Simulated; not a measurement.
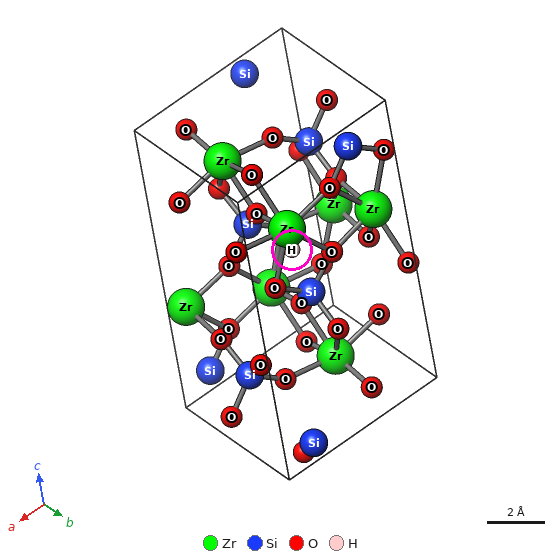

We look at a ball-and-stick model of the crystal from a general direction. Atoms at the boundary of the supercell (the box) are drawn once for each face, edge or corner they touch. The host is ZrSiO4, in a cell of 36 sites, and the cell is neutral. A ring marks the defect's site.

### Name the defect and give its surroundings.

An interstitial hydrogen atom. It has no bonds drawn to it. Some metal-metal contacts may not be counted.

Method used: DFT PBE, scalar-relativistic, plane waves, PAW. It ran with a 420 eV plane-wave basis, the zone sampled with 2×2×2 points, Gaussian smearing of 0.02 eV, collinear spins.

### Does the defective cell carry a moment?

Yes, a net moment of 1.0 μB per cell in this solution.

The atoms were relaxed in the host's cell with DFT PBE, scalar-relativistic, plane waves, PAW.

Run time: the PBE relaxation behind this (37 atoms in its input) took 79 s on 8 threads of Arm Neoverse V1, with a peak memory of 2.7 GiB. The machine was shared with other jobs. The program was a development build.
